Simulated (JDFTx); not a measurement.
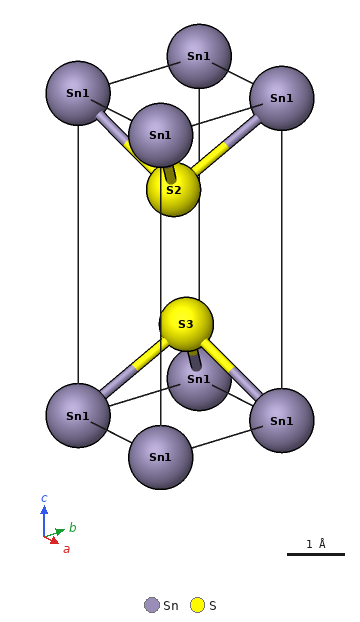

*The structure as given in the input (ball-and-stick view of the cell of the calculation, seen slightly off an axis; atoms are numbered from 1 in the order of the input). An atom can appear more than once, as a periodic image.*

Near neighbours in the periodic cell (some may lie outside the picture): Sn has 6 S at 2.56 Å; S has 3 Sn at 2.56 Å.

## Band-structure run, with input and output: SnS2

The run: band-structure run of SnS2 (P-3m1, 3 atoms in the cell). Method and program: Kohn-Sham DFT of a periodic cell, LDA, PseudoDojo-SR-LDA-0.4.1-standard, no spin polarisation (JDFTx 1.7.0 (patched build)).

The structure derives from an entry of the Crystallography Open Database.

### The input
```
lattice \
    6.8767133675    -3.4383566838     0.0000000000 \
    0.0000000000     5.9554084709     0.0000000000 \
    0.0000000000     0.0000000000    11.0889128993
coords-type Lattice
ion Sn     0.0000000000     0.0000000000     0.0000000000 1
ion S      0.6666666667     0.3333333333     0.7500000000 1
ion S      0.3333333333     0.6666666667     0.2500000000 1

ion-species pseudo/Sn.upf
ion-species pseudo/S.upf
elec-cutoff 36 288
elec-ex-corr lda-PW
elec-smearing Fermi 0.0018374661
elec-n-bands 19
electronic-minimize nIterations 30 energyDiffThreshold 1e-06
davidson-band-ratio 1.3
forces-output-coords Cartesian
include path.kpoints
symmetries none
fix-electron-density run.$VAR

dump-name bands.$VAR
dump End Ecomponents EigStats BandEigs Kpoints Forces
```

### File path.kpoints
```
kpoint +0.0000000000 +0.0000000000 +0.0000000000 0.020000000000
kpoint +0.0833333333 +0.0000000000 +0.0000000000 0.020000000000
kpoint +0.1666666667 +0.0000000000 +0.0000000000 0.020000000000
kpoint +0.2500000000 +0.0000000000 +0.0000000000 0.020000000000
kpoint +0.3333333333 +0.0000000000 +0.0000000000 0.020000000000
kpoint +0.4166666667 +0.0000000000 +0.0000000000 0.020000000000
kpoint +0.5000000000 +0.0000000000 +0.0000000000 0.020000000000
kpoint +0.4444444444 +0.1111111111 +0.0000000000 0.020000000000
kpoint +0.3888888889 +0.2222222222 +0.0000000000 0.020000000000
kpoint +0.3333333333 +0.3333333333 +0.0000000000 0.020000000000
kpoint +0.2916666667 +0.2916666667 +0.0000000000 0.020000000000
kpoint +0.2500000000 +0.2500000000 +0.0000000000 0.020000000000
kpoint +0.2083333333 +0.2083333333 +0.0000000000 0.020000000000
kpoint +0.1666666667 +0.1666666667 +0.0000000000 0.020000000000
kpoint +0.1250000000 +0.1250000000 +0.0000000000 0.020000000000
kpoint +0.0833333333 +0.0833333333 +0.0000000000 0.020000000000
kpoint +0.0416666667 +0.0416666667 +0.0000000000 0.020000000000
kpoint +0.0000000000 +0.0000000000 +0.0000000000 0.020000000000
kpoint +0.0000000000 +0.0000000000 +0.1666666667 0.020000000000
kpoint +0.0000000000 +0.0000000000 +0.3333333333 0.020000000000
kpoint +0.0000000000 +0.0000000000 +0.5000000000 0.020000000000
kpoint +0.0714285714 +0.0000000000 +0.5000000000 0.020000000000
kpoint +0.1428571429 +0.0000000000 +0.5000000000 0.020000000000
kpoint +0.2142857143 +0.0000000000 +0.5000000000 0.020000000000
kpoint +0.2857142857 +0.0000000000 +0.5000000000 0.020000000000
kpoint +0.3571428571 +0.0000000000 +0.5000000000 0.020000000000
kpoint +0.4285714286 +0.0000000000 +0.5000000000 0.020000000000
kpoint +0.5000000000 +0.0000000000 +0.5000000000 0.020000000000
kpoint +0.4583333333 +0.0833333333 +0.5000000000 0.020000000000
kpoint +0.4166666667 +0.1666666667 +0.5000000000 0.020000000000
kpoint +0.3750000000 +0.2500000000 +0.5000000000 0.020000000000
kpoint +0.3333333333 +0.3333333333 +0.5000000000 0.020000000000
kpoint +0.2962962963 +0.2962962963 +0.5000000000 0.020000000000
kpoint +0.2592592593 +0.2592592593 +0.5000000000 0.020000000000
kpoint +0.2222222222 +0.2222222222 +0.5000000000 0.020000000000
kpoint +0.1851851852 +0.1851851852 +0.5000000000 0.020000000000
kpoint +0.1481481481 +0.1481481481 +0.5000000000 0.020000000000
kpoint +0.1111111111 +0.1111111111 +0.5000000000 0.020000000000
kpoint +0.0740740741 +0.0740740741 +0.5000000000 0.020000000000
kpoint +0.0370370370 +0.0370370370 +0.5000000000 0.020000000000
kpoint +0.0000000000 +0.0000000000 +0.5000000000 0.020000000000
kpoint +0.5000000000 +0.0000000000 +0.5000000000 0.020000000000
kpoint +0.5000000000 +0.0000000000 +0.3750000000 0.020000000000
kpoint +0.5000000000 +0.0000000000 +0.2500000000 0.020000000000
kpoint +0.5000000000 +0.0000000000 +0.1250000000 0.020000000000
kpoint +0.5000000000 +0.0000000000 +0.0000000000 0.020000000000
kpoint +0.3333333333 +0.3333333333 +0.0000000000 0.020000000000
kpoint +0.3333333333 +0.3333333333 +0.1666666667 0.020000000000
kpoint +0.3333333333 +0.3333333333 +0.3333333333 0.020000000000
kpoint +0.3333333333 +0.3333333333 +0.5000000000 0.020000000000
```

Hardware: 1 thread of Arm Neoverse V2, 24 GiB of memory available, shared host.

Launch command:
```bash
jdftx -c 1 -i bands.in -o bands.out
```

### What the program printed
```
*************** JDFTx 1.7.0 (patched build) ***************

Input parsed successfully to the following command list (including defaults):
[... the input with its defaults ...]

---------- Initializing the Grid ----------
R =
[      6.87671     -3.43836            0  ]
[            0      5.95541            0  ]
[            0            0      11.0889  ]
unit cell volume = 454.131
G =
[    0.91369   0.527519         -0  ]
[          0    1.05504          0  ]
[          0         -0   0.566619  ]
Minimum fftbox size, Smin = [  56  56  88  ]
Chosen fftbox size, S = [  56  56  90  ]

---------- Initializing tighter grid for wavefunction operations ----------
R =
[      6.87671     -3.43836            0  ]
[            0      5.95541            0  ]
[            0            0      11.0889  ]
unit cell volume = 454.131
G =
[    0.91369   0.527519         -0  ]
[          0    1.05504          0  ]
[          0         -0   0.566619  ]
Minimum fftbox size, Smin = [  40  40  60  ]
Chosen fftbox size, S = [  40  40  60  ]

---------- Exchange Correlation functional ----------
Initalized Slater LDA exchange.
Initalized Perdew-Wang LDA correlation.

---------- Setting up pseudopotentials ----------
Width of ionic core gaussian charges (only for fluid interactions / plotting) set to 0

Reading pseudopotential file 'pseudo/Sn.upf':
  'Sn' pseudopotential, 'SLA  PW   NOGX NOGC' functional
  Generated using ONCVPSP code by D. R. Hamann
  14 valence electrons, 3 orbitals, 6 projectors, 1001 radial grid points, with lMax = 2
    4D    l: 2   occupation: 10.0   eigenvalue: -0.951956
    5S    l: 0   occupation:  2.0   eigenvalue: -0.397282
    5P    l: 1   occupation:  2.0   eigenvalue: -0.142135
  Core radius for overlap checks: 2.33 bohrs.

Reading pseudopotential file 'pseudo/S.upf':
  'S' pseudopotential, 'SLA  PW   NOGX NOGC' functional
  Generated using ONCVPSP code by D. R. Hamann
  6 valence electrons, 2 orbitals, 6 projectors, 1001 radial grid points, with lMax = 2
    3S    l: 0   occupation:  2.0   eigenvalue: -0.635064
    3P    l: 1   occupation:  4.0   eigenvalue: -0.261175
  Core radius for overlap checks: 1.67 bohrs.

Initialized 2 species with 3 total atoms.

Folded 50 k-points by 1x1x1 to 50 k-points.

---------- Setting up k-points, bands, fillings ----------
No reducable k-points.
Computing the number of bands and number of electrons
Calculating initial fillings.
nElectrons:  26.000000   nBands: 19   nStates: 50

----- Setting up reduced wavefunction bases (one per k-point) -----
average nbasis = 4682.400 , ideal nbasis = 4685.211

---------- Setting up ewald sum ----------
Optimum gaussian width for ewald sums = 2.553389 bohr.
Real space sum over 1521 unit cells with max indices [  6  6  4  ]
Reciprocal space sum over 2873 terms with max indices [  6  6  8  ]

---------- Allocating electronic variables ----------
Reading n from file 'run.n' ... done
Initializing wave functions:  linear combination of atomic orbitals
Note: number of bands (19) exceeds available atomic orbitals (17)

----------- Band structure minimization -------------
Minimization will be done independently for each quantum number.

---- Minimization of quantum number:     0  [ +0.0000000 +0.0000000 +0.0000000 ]  0.040000000 ----
BandDavidson: Iter:   0  Eband: +0.063114637778225
BandDavidson: Iter:   1  Eband: +0.039401507624788  dEband: -2.371313e-02
BandDavidson: Iter:   2  Eband: +0.034407748467383  dEband: -4.993759e-03
BandDavidson: Iter:   3  Eband: +0.032737032013628  dEband: -1.670716e-03
[... 843 lines of inner loops ...]
BandDavidson: Iter:  11  Eband: +0.023401447326642  dEband: -1.170669e-06
BandDavidson: Iter:  12  Eband: +0.023400884740363  dEband: -5.625863e-07
BandDavidson: Converged (dEband<1.000000e-06)
	FillingsUpdate:  mu: +0.265957906  nElectrons: 26.000000

Dumping 'bands.eigStats' ...
	eMin: -0.529856 at state 41 ( [ +0.500000 +0.000000 +0.500000 ] spin 0 )
	HOMO: +0.242433 at state 16 ( [ +0.041667 +0.041667 +0.000000 ] spin 0 )
	mu  : +0.265958
	LUMO: +0.287866 at state 42 ( [ +0.500000 +0.000000 +0.375000 ] spin 0 )
	eMax: +0.626253 at state 26 ( [ +0.428571 +0.000000 +0.500000 ] spin 0 )
	HOMO-LUMO gap: +0.045434
	Optical gap  : +0.062764 at state 17 ( [ +0.000000 +0.000000 +0.000000 ] spin 0 )
Done!
```

### Results in brief

| quantity | value |
| --- | --- |
| outcome | converged |
| space group (tolerance 0.01 Å) | P-3m1 (164) |
| electrons treated | 26 |
| gap on the band path | 1.24 eV |
| wall time | 51 s |
| peak memory | 0.13 GiB |
